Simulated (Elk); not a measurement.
# Single-point calculation, with input and output: MgSe

System: MgSe (Fm-3m, 2 atoms in the cell).
Method: DFT, PBEsol, all-electron APW+lo, Dirac cores, scalar-relativistic bands; ground state, no spin polarisation (Elk 11.2.3 (patched build)).

The structure derives from an entry of the Crystallography Open Database.

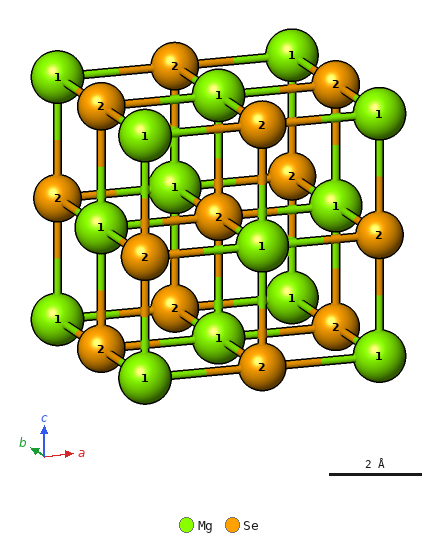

Fig. 1: The structure as given in the input (ball-and-stick view of the cell 4 times as large as that of the calculation, set on its symmetry axes, seen slightly off an axis; atoms are numbered from 1 in the order of the input).

## Summary

| quantity | value |
| --- | --- |
| outcome | converged |
| space group (tolerance 0.01 Å) | Fm-3m (225) |
| total energy | −2628.583715 hartree |
| Fermi energy | 0.178863 hartree |
| gap on the k-point mesh | 1.78 eV |
| hardware | 1 thread of Intel Xeon (Granite Rapids), 64 GiB of memory available, shared host |
| wall time | 6 s |
| peak memory | 0.07 GiB |

## The input (elk.in)
```
tasks
  0

xctype
  22

rgkmax
  7.5

gmaxvr
  14.0

lmaxapw
  9

lmaxo
  7

lmaxi
  2

nrmtscf
  1.5

lradstp
  4

nempty
  5

epspot
  1e-06

epsengy
  0.0001

maxscl
  150

swidth
  0.001

sppath
  './'

avec
  0.00000000000 5.15044855267 5.15044855267
  5.15044855267 0.00000000000 5.15044855267
  5.15044855267 5.15044855267 0.00000000000

atoms
  2
  'Mg.in'
  1
  0.000000000000 0.000000000000 0.000000000000   0.000 0.000 0.000
  'Se.in'
  1
  0.500000000000 0.500000000000 0.500000000000   0.000 0.000 0.000

ngridk
  8 8 8
```

Run as:
```bash
OMP_NUM_THREADS=1 elk
```

## Standard output
```
┌─────────────────────────────────┐
│ Elk code version 11.2.3 started │
└─────────────────────────────────┘

Info(readinput): the functional depends on the density's gradient
 twice the muffin-tin radial points are taken where nrmtscf is not given

┌──────────────────┐
│ Current task : 0 │
└──────────────────┘

┌──────────────────┐
│ Elk code stopped │
└──────────────────┘
```

## INFO.OUT (set-up, first and last loops)
```
┌─────────────────────────┐
│ Elk code version 11.2.3 │
└─────────────────────────┘

All units are atomic (Hartree, Bohr, etc.)

┌─────────────────────────────────────────────────┐
│ Ground-state run starting from atomic densities │
└─────────────────────────────────────────────────┘

Lattice vectors :
   0.000000000       5.150448553       5.150448553
   5.150448553       0.000000000       5.150448553
   5.150448553       5.150448553       0.000000000

Reciprocal lattice vectors :
 -0.6099648645      0.6099648645      0.6099648645
  0.6099648645     -0.6099648645      0.6099648645
  0.6099648645      0.6099648645     -0.6099648645

Unit cell volume      :    273.2531366
Brillouin zone volume :   0.9077671220

Muffin-tin inner radius fraction :   0.1000000000E-01

Nuclei treated as point charges

Species : 1 (Mg)
 parameters loaded from : Mg.in
 name : magnesium
 nuclear charge    :   -12.00000000
 electronic charge :    12.00000000
 atomic mass :    44305.30466
 muffin-tin radius :    2.200000000
 number of radial points in muffin-tin :    597
 inner part over the whole radius :   0.9104848433E-02
 number on inner part of muffin-tin    :    417
 approximate nuclear radius :   0.5710277704E-04
 number of mesh points to nuclear radius :    193
 atomic positions (lattice), magnetic fields (Cartesian) :
  1 :   0.00000000  0.00000000  0.00000000    0.00000000  0.00000000  0.00000000

Species : 2 (Se)
 parameters loaded from : Se.in
 name : selenium
 nuclear charge    :   -34.00000000
 electronic charge :    34.00000000
 atomic mass :    143935.2749
 muffin-tin radius :    2.400000000
 number of radial points in muffin-tin :    749
 inner part over the whole radius :   0.9387326808E-02
 number on inner part of muffin-tin    :    533
 approximate nuclear radius :   0.7785908700E-04
 number of mesh points to nuclear radius :    271
 atomic positions (lattice), magnetic fields (Cartesian) :
  1 :   0.50000000  0.50000000  0.50000000    0.00000000  0.00000000  0.00000000

Total number of atoms per unit cell :    2
Total muffin-tin volume :    102.5080739
 ratio of muffin-tin to unit cell volume :   0.3751396055

Spin treatment :
 spin-unpolarised

Number of Bravais lattice symmetries :   48
Number of crystal symmetries         :   48
Crystal has inversion symmetry
Real symmetric eigensolver will be used

k-point grid :      8     8     8
k-point offset :    0.000000000       0.000000000       0.000000000
k-point set is reduced with full crystal symmetry group
Total number of k-points :       29

Muffin-tin radius times maximum |G+k| :    7.500000000
 using average radius
Maximum |G+k| for APW functions       :    3.260869565
Maximum (1/2)|G+k|²                   :    5.316635161
Maximum |G| for potential and density :    14.00000000
Constant for pseudocharge density :    8
 order of it for each species :   15  15
 order of it for pair densities of each species (exact exchange by exxq0 0: 16) :   10  12
Radial integration step length :    4

G-vector grid sizes :     35    35    35
Number of G-vectors :    12627

Maximum angular momentum used for
 APW functions            :    9
 outer part of muffin-tin :    7
 inner part of muffin-tin :    2

Total nuclear charge    :   -46.00000000
Total core charge       :    20.00000000
Total valence charge    :    26.00000000
Total excess charge     :    0.000000000
Total electronic charge :    46.00000000

Effective Wigner radius, rₛ :    1.123499556

Number of empty states         :     10
Total number of valence states :     24
Total number of core states    :     20

Third-order local-orbitals added for an l without core states : T
Total number of local-orbitals :     41

Exchange-correlation functional :     22     0     0
 PBEsol, Phys. Rev. Lett. 100, 136406 (2008)
 gradient requirement :    1
 generalised gradient approximation (GGA)

Smearing type :    3
 Fermi-Dirac
Smearing width :   0.1000000000E-02
Effective electronic temperature (K) :    315.7750248

Mixing type :    3
 Broyden mixing, J. Phys. A: Math. Gen. 17, L317 (1984)

Kohn-Sham potential initialised from atomic data

┌──────────────────────────────┐
│ Self-consistent loop started │
└──────────────────────────────┘

┌─────────────────┐
│ Loop number : 1 │
└─────────────────┘

Energies :
 Fermi                       :     0.65989350796867E-01
 sum of occupied eigenvalues :     -1514.8599216095
 electron kinetic            :      2686.5825058796
 core electron kinetic       :      2412.5531570325
 Coulomb                     :     -5213.0046332437
 Coulomb potential           :     -4061.4805130734
 nuclear-nuclear             :     -332.47311672415
 electron-nuclear            :     -5705.5705982274
 Hartree                     :      825.03908170787
 Madelung                    :     -3182.2643767070
 xc potential                :     -139.96191441566
 exchange                    :     -100.04332048447
 correlation                 :     -2.4332388516552
 electron entropic           :    -0.20627792339974E-11
 total energy                :     -2628.8986867002

Charges :
 core                        :    20.00000000
 valence                     :    26.00000000
 interstitial                :    2.842568098
 muffin-tins (core leakage)
  species : 1 (Mg)
   atom 1                    :    10.38345226     ( -0.3406489086E-06)
  species : 2 (Se)
   atom 1                    :    32.77397965     (  0.5855600307E-04)
 total in muffin-tins        :    43.15743190
 total calculated charge     :    45.99975000
 total charge                :    46.00000000
 error                       :   0.2500032171E-03

[... loops left out ...]

┌──────────────────┐
│ Loop number : 14 │
└──────────────────┘

Energies :
 Fermi                       :     0.17886324857508
 sum of occupied eigenvalues :     -1510.1166235269
 electron kinetic            :      2686.5002883680
 core electron kinetic       :      2412.5304189930
 Coulomb                     :     -5212.6437665296
 Coulomb potential           :     -4062.3337298588
 nuclear-nuclear             :     -332.47311672415
 electron-nuclear            :     -5703.9689121143
 Hartree                     :      823.79826230889
 Madelung                    :     -3181.4769016002
 xc potential                :     -134.28318203607
 exchange                    :     -100.00613350811
 correlation                 :     -2.4341036869178
 electron entropic           :    -0.20634055148575E-11
 total energy                :     -2628.5837153566

Charges :
 core                        :    20.00000000
 valence                     :    26.00000000
 interstitial                :    2.939701955
 muffin-tins (core leakage)
  species : 1 (Mg)
   atom 1                    :    10.43084290     ( -0.3406489095E-06)
  species : 2 (Se)
   atom 1                    :    32.62945515     (  0.5854635873E-04)
 total in muffin-tins        :    43.06029804
 total calculated charge     :    45.99982477
 total charge                :    46.00000000
 error                       :   0.1752268487E-03

┌──────────────────────────────┐
│ Self-consistent loop stopped │
└──────────────────────────────┘

Wrote STATE.OUT
```

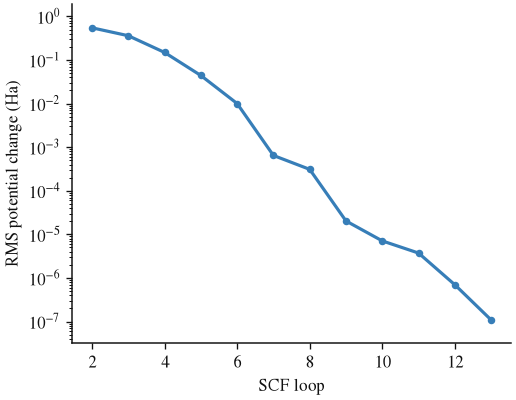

Fig. 2: Convergence of the self-consistent field: RMS potential change against the SCF loop. The residual falls at every step.
